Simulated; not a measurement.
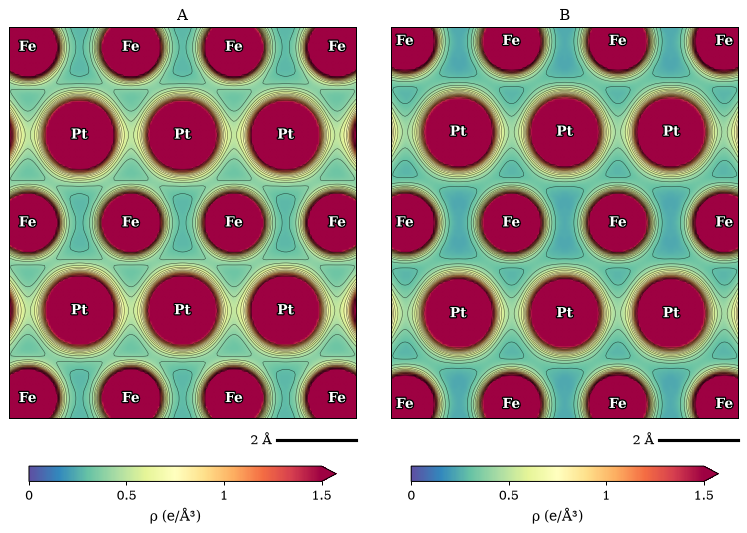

FePt. The valence charge density (pseudo) of two cells that differ in size, on the (011) plane of each (indices in the axes of the calculation cell), at one length scale and on one colour scale: B has 13.6 Å³ an atom and A 12.3.

Theory: DFT PBE, scalar-relativistic, plane waves, PAW.

In a PAW calculation such maps are meaningful between the atoms, not at the nuclei.

The larger cell:

```
Fe Pt
1.0
     2.70123    0.00000    0.00000
     0.00000    2.70123    0.00000
     0.00000    0.00000    3.72846
Fe Pt
1 1
Direct
  0.00000 0.00000 0.00000
  0.50000 0.50000 0.50000
```

The smaller cell: a = 2.616 Å, b = 2.616 Å, c = 3.606 Å, α = 90.00°, β = 90.00°, γ = 90.00°.

> What changes from the larger cell to the smaller?

From the larger cell to the smaller, the shortest Pt–Pt contact goes from 2.70 to 2.62 Å, and the density at its midpoint from 0.44 to 0.51 e/Å³; Fe–Fe goes from 2.70 to 2.62 Å, and the density at its midpoint from 0.25 to 0.28 e/Å³; Fe–Pt goes from 2.67 to 2.58 Å, and the density at its midpoint from 0.36 to 0.42 e/Å³; the pressure goes from 7 to 35 GPa; the largest moment (Fe) goes from 2.9 to 2.7 μB.

Run times: of two timed runs behind this (PBE fixed-volume relaxation; inputs of 2 atoms), the shorter needed 43 s of wall time and the longer 52 s, on one thread of Intel Xeon Platinum 8488C (Sapphire Rapids). The hosts were shared, and the program was a development build.
